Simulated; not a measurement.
A series of calculations on SrAg₅

**1. Relaxation**

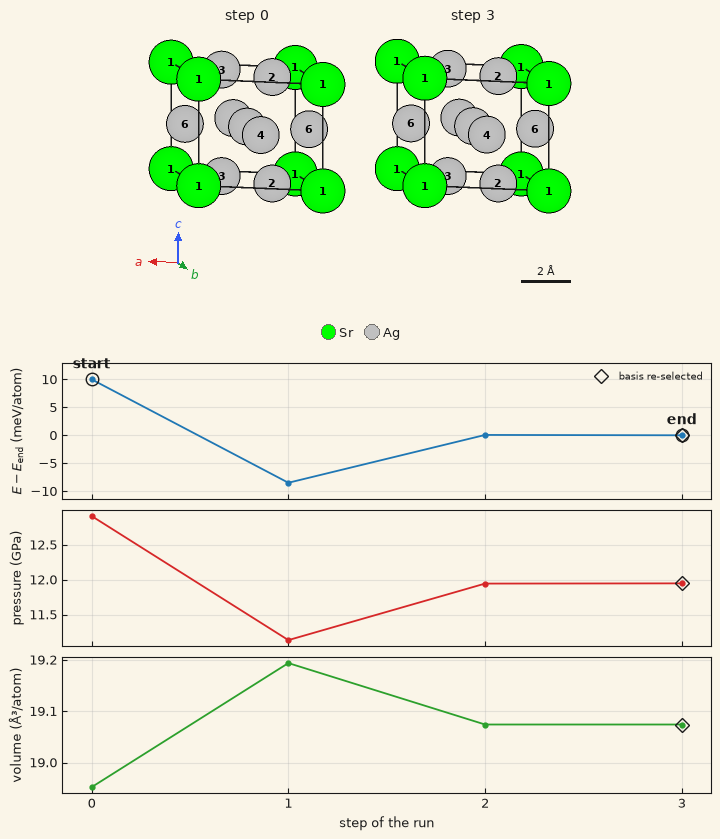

First and last geometry of a relaxation of a crystal of SrAg₅ (set up in P6/mmm), with the history of the run. A spheres-only model of the cell of the calculation, seen from a free direction.

Case: relaxed at 12 GPa.

Theory: DFT r2SCAN, scalar-relativistic, plane waves, PAW.

Input
```yaml
crystal:
  lattice:
    - [5.4216737778, 0.0, 0.0]
    - [-2.7108368889, 4.6953072226, 0.0]
    - [0.0, 0.0, 4.466935699]
  atoms:
    - { symbol: Sr, position: [0.0, 0.0, 0.0] }
    - { symbol: Ag, position: [0.3333333333, 0.6666666667, 0.0] }
    - { symbol: Ag, position: [0.6666666667, 0.3333333333, 0.0] }
    - { symbol: Ag, position: [0.5, 0.0, 0.5] }
    - { symbol: Ag, position: [0.5, 0.5, 0.5] }
    - { symbol: Ag, position: [0.0, 0.5, 0.5] }
basis:
  ecutwfc: 500
kpoints:
  mp_grid: { grid: [6, 6, 8] }
hamiltonian:
  xc: r2scan
scf:
  occupations: { method: gaussian, width: 0.1 }
output:
  forces: true
  stress: true
  eigenvalues: true
relax:
  adjacent_minimum: "off"
  f_tol: 0.008
  max_steps: 50
  cell: { stress_tol: 0.08, p_target: 12.0 }
```

Run as
```bash
dft run input.yaml --threads 1 --pin off --max-ram 2560MiB --backend cpu --events-out ev --progress --plain --runs-dir out
```

What do the curves and the structures tell?

Answer. It converged. No atom moves by more than 0.005 Å relative to the cell. Cell: a = b 5.422 → 5.416 Å (−0.1 %), c 4.467 → 4.506 Å (+0.9 %). Volume +0.6 %. Among the contacts that change: Ag2–Ag4 2.727 → 2.742 Å, Sr1–Ag4 3.512 → 3.522 Å. The space group stays P6/mmm (No. 191). Over 2 accepted moves (3 points after the start) the energy falls by 10.0 meV per atom. With the target pressure of 12 GPa, the enthalpy E + pV changes by −0.9 meV per atom. All forces vanish by symmetry, so only the cell relaxes. Pressure: 12.91 GPa at the start and 11.95 GPa at the end. At 1 point the geometry stayed and the basis and grid were re-selected for the new cell (energy shift of 0.1 meV per atom at most each time). The run took 2.5 min on 1 thread of Arm Neoverse V1, on a shared host, peak memory 0.74 GiB.

```tsv
step	E − E(0), meV/atom	pressure, GPa	volume, Å³/atom	note
0	0.00	12.91	18.952	
1	-18.49	11.13	19.194	
2	-9.94	11.94	19.074	
3	-10.00	11.95	19.074	same geometry, new basis
```

**2. Relaxation**

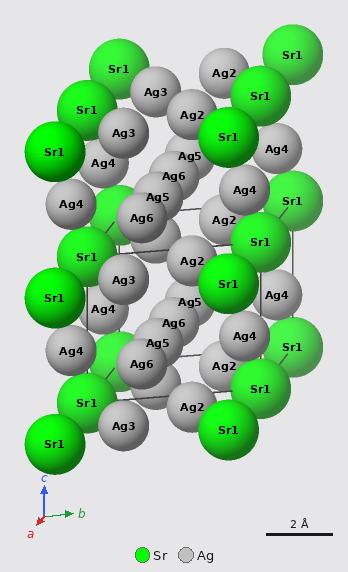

Crystalline SrAg$_{5}$ (set up in P6/mmm), before the relaxation. A spheres-only model of the cell of the calculation, repeated 2 × 1 × 2 with one cell outlined, seen slightly off an axis.

Method: DFT r2SCAN, scalar-relativistic, plane waves, PAW.

Input file:
```yaml
crystal:
  lattice:
    - [5.6749981959, 0.0, 0.0]
    - [-2.8374990979, 4.914692604, 0.0]
    - [0.0, 0.0, 4.619]
  atoms:
    - { symbol: Sr, position: [0.0, 0.0, 0.0] }
    - { symbol: Ag, position: [0.3333333333, 0.6666666667, 0.0] }
    - { symbol: Ag, position: [0.6666666667, 0.3333333333, 0.0] }
    - { symbol: Ag, position: [0.5, 0.0, 0.5] }
    - { symbol: Ag, position: [0.5, 0.5, 0.5] }
    - { symbol: Ag, position: [0.0, 0.5, 0.5] }
basis:
  ecutwfc: 500
kpoints:
  mp_grid: { grid: [6, 6, 8] }
hamiltonian:
  xc: r2scan
scf:
  occupations: { method: gaussian, width: 0.1 }
output:
  forces: true
  stress: true
  eigenvalues: true
  write_density: true
  write_potential: true
  elf: true
  volumetric_format: npy
relax:
  adjacent_minimum: "off"
  f_tol: 0.005
  max_steps: 80
  cell: { stress_tol: 0.05 }
```

Launched with:
```bash
dft run input.yaml --threads 1 --pin off --max-ram 2560MiB --backend cpu --events-out ev --progress --plain --runs-dir out
```

What does the optimiser find from here?

Answer. No atom moves by more than 0.005 Å relative to the cell. The volume changes by +0.6 %, with a = b 5.675 → 5.678 Å (+0.1 %), c 4.619 → 4.641 Å (+0.5 %). Some distances before and after: Ag2–Ag4 2.832 → 2.841 Å, Sr1–Ag4 3.659 → 3.667 Å. The space group stays P6/mmm (No. 191). Over 2 accepted moves (3 points after the start) the energy falls by 0.3 meV per atom. All forces vanish by symmetry, so only the cell relaxes. The pressure goes from 0.45 to −0.01 GPa. At 1 point the geometry stayed and the basis and grid were re-selected for the new cell (energy shift of 0.1 meV per atom at most each time). The run took 2.8 min on 1 thread of Arm Neoverse V1, with other jobs on the host, peak memory 0.84 GiB.

**3. Series**

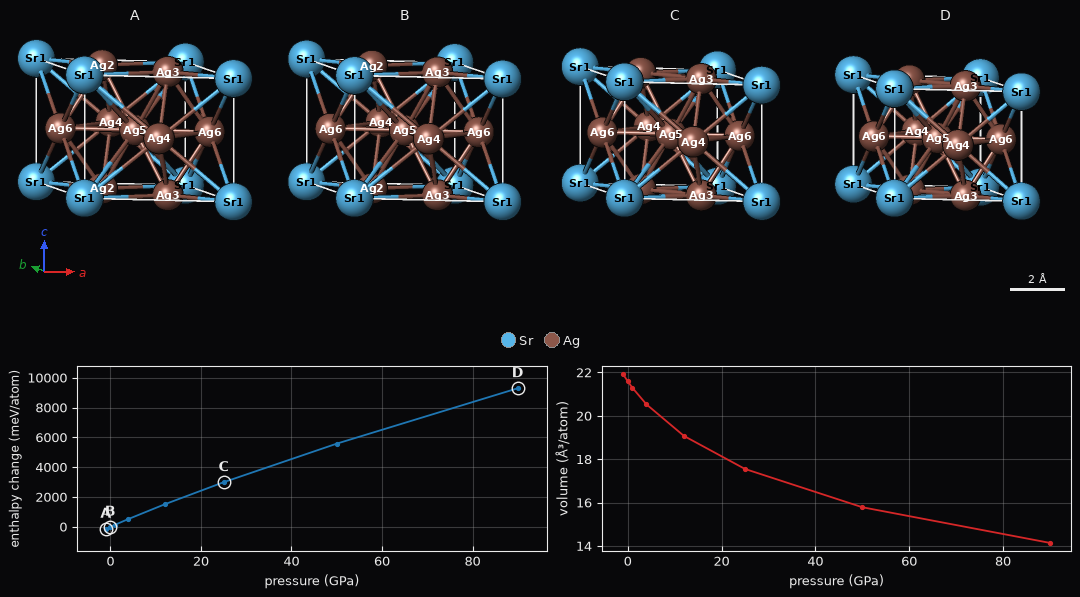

Members of a series of calculations on solid SrAg₅ (set up in P6/mmm), marked on the first curve. The picture is a ball-and-stick view of the cell of the calculation, seen slightly off an axis.

Method: DFT r2SCAN, scalar-relativistic, plane waves, PAW. Set-up: plane-wave cutoff 500 eV; occupations gaussian; smearing width 0.1 eV; no spin polarisation. The k-mesh is chosen for each cell (6×6×8, 12×12×8).

### Describe the series.

The structure is relaxed at several pressures. A (pressure −1.0 GPa): enthalpy change −136 meV/atom, volume 21.92 Å³ per atom. B (pressure 0.0 GPa): enthalpy change 0.0 meV/atom, volume 21.60 Å³ per atom. C (pressure 25.0 GPa): enthalpy change 2990 meV/atom, volume 17.55 Å³ per atom. D (pressure 90.0 GPa): enthalpy change 9297 meV/atom, volume 14.14 Å³ per atom. The rest compares A with D. The volume changes by −35.5 %, with a = b 5.710 → 4.864 Å (−14.8 %), c 4.659 → 4.141 Å (−11.1 %). Near-neighbour distances before and after: Ag–Sr 3.685 → 3.194 Å, Ag–Sr 3.297 → 2.808 Å, Ag–Ag 3.297 → 2.808 Å.
